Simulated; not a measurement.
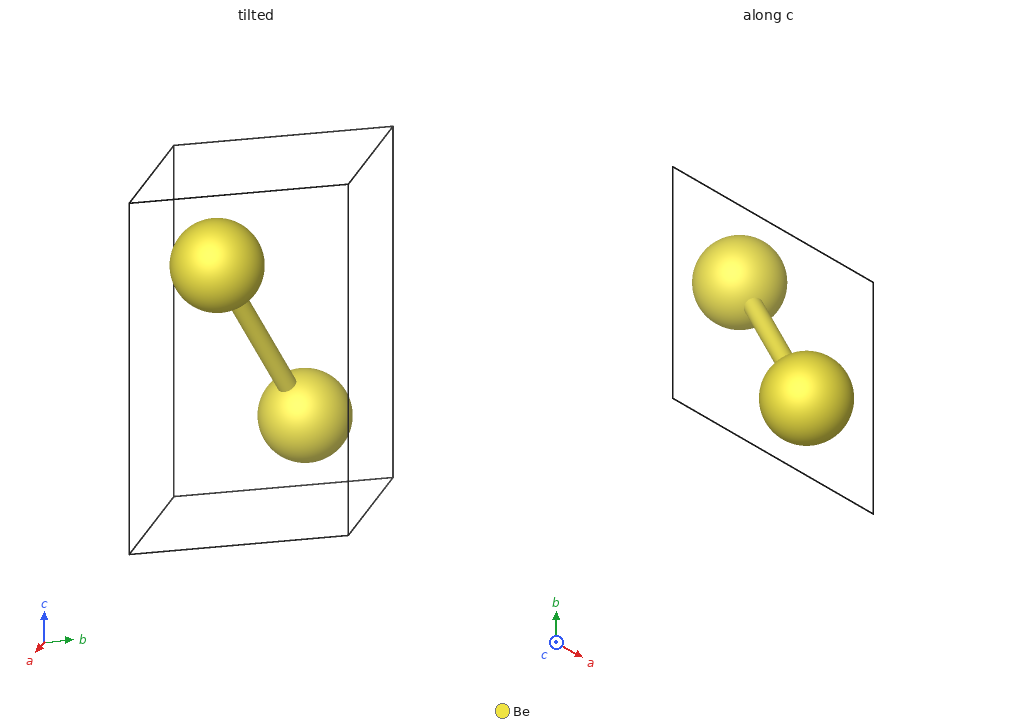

Be, hexagonal close-packed (Mg type), space group P6₃/mmc (No. 194), a = 2.285 Å, b = 2.285 Å, c = 3.584 Å, α = 90.00°, β = 90.00°, γ = 120.00°. We look at a ball-and-stick model of the crystal slightly off an axis and along the c axis. The box is the conventional unit cell; atoms on or close to its faces, edges and corners are drawn wherever they repeat. This one geometry was run with eight functionals. The cell is a structure as deposited in the Crystallography Open Database.

Alike in all runs: unnamed code; potentials built-in PAW; cutoff 420 eV; k mesh 8 × 8 × 4 on the run's cell of 2 atoms; occupations fermi-dirac, width 0.05 eV; no spin polarisation; no spin-orbit coupling. All runs are metallic.

```tsv
level	pressure (GPa)
PBE0	-3.5
RPBE	?
PBE	-2.8
revPBE	-0.3
HSE06	-3.4
PBEsol	-3.9
BLYP	-2.5
LDA	-8.2
```

### What does RPBE give?

Pressure 0.2 GPa. That is the highest pressure of all.

### Order the levels by the equilibrium volume that these pressures point to, smallest first.

LDA (-8.2 GPa), PBEsol (-3.9 GPa), PBE0 (-3.5 GPa), HSE06 (-3.4 GPa), PBE (-2.8 GPa), BLYP (-2.5 GPa), revPBE (-0.3 GPa), RPBE (0.2 GPa). A higher pressure at one volume points to a larger equilibrium volume, as long as the bulk moduli are alike; rows a few tenths of a GPa apart can't be told apart.

Notes on single rows: PBE0 and HSE06: the k mesh is coarse (spacing up to 0.44 Å⁻¹), so the values aren't converged, least of all with exact exchange.

Caveat: the k mesh is coarse (spacing up to 0.44 Å⁻¹), so the values aren't converged; rows whose functional differs from that of their potentials carry a shift in pressure and volume, which can reorder them.

Timing: 8 timed runs behind this (inputs of 2 atoms) took 0.4 to 4.7 s of wall time each (median 0.43 s), on 2 threads of Arm Neoverse V2. Launch command: `dft run input.yaml --threads 2 --pin off --max-ram 5632MiB --backend cpu --events-out ev --progress --plain --runs-dir out`. The hosts were shared, so the times are rough. The program was a development build.
